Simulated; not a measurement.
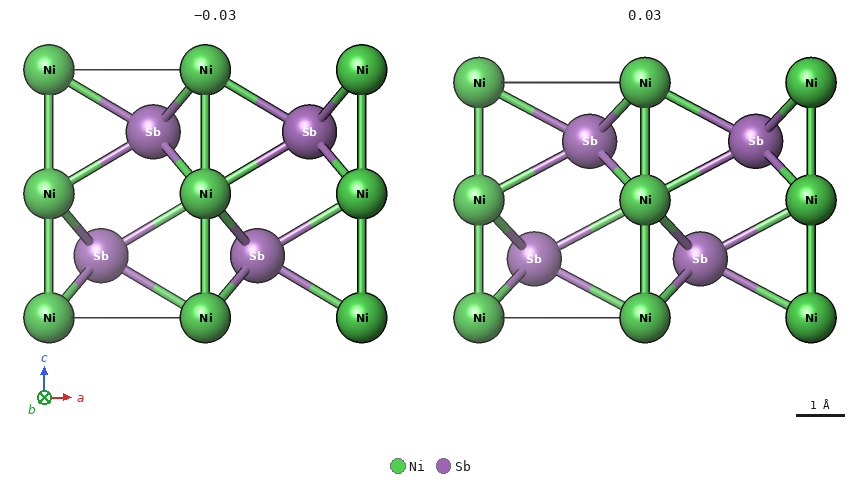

A crystal of NiSb (set up in P6_3/mmc), under biaxial strain in the a–b plane (c relaxed, atoms fixed by symmetry), with energies (extrapolated to zero smearing) counted from the relaxed crystal, which is the row at zero. The picture shows the first and the last member. The picture is a ball-and-stick view of the cell of the calculation, repeated 2 × 1 × 1 with one cell outlined, seen along the b axis.

Computed with an electronic-structure code: DFT PBEsol, scalar-relativistic, plane waves, PAW. Set-up: plane-wave cutoff 420 eV; k-point mesh 18 × 18 × 10; occupations gaussian; smearing width 0.1 eV; no spin polarisation; force threshold 0.008 eV/Å.

```tsv
strain	energy (meV/atom)	a (Å)	c (Å)
−0.03	22.66	3.798	5.212
−0.02	?	?	?
−0.01	2.20	3.877	5.116
0.0	0.00	3.916	5.070
0.01	2.43	3.955	5.027
0.02	9.04	3.994	4.985
0.03	19.62	4.033	4.947
```

### Fill in the missing row.

A parabola through three neighbouring rows (−0.03, −0.01, 0.0) gives, with Lagrange weights, (0.3333)(22.66) + (1.0000)(2.20) + (−0.3333)(0.00) = 9.75 meV/atom. The calculation gives 9.65 meV/atom (a = 3.838 Å, c = 5.162 Å). The estimate is 0.10 meV/atom too high. From the first member to the last: Ni–Ni 2.606 → 2.473 Å, Ni–Sb 2.551 → 2.637 Å.

The whole series:

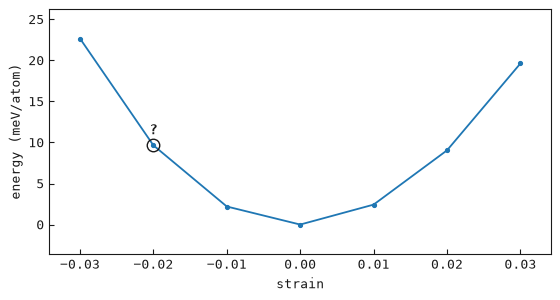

Wall-clock times with 4 atoms in the input, where recorded: PBEsol single point, 22 s on one thread of Intel Xeon Platinum 8488C (Sapphire Rapids); PBEsol cell relaxation (6 runs), 2.3 to 2.6 min each on one thread of Arm Neoverse V1. The times give a sense of scale, and aren't a controlled comparison. The hosts were shared with other jobs. The program was a development build.
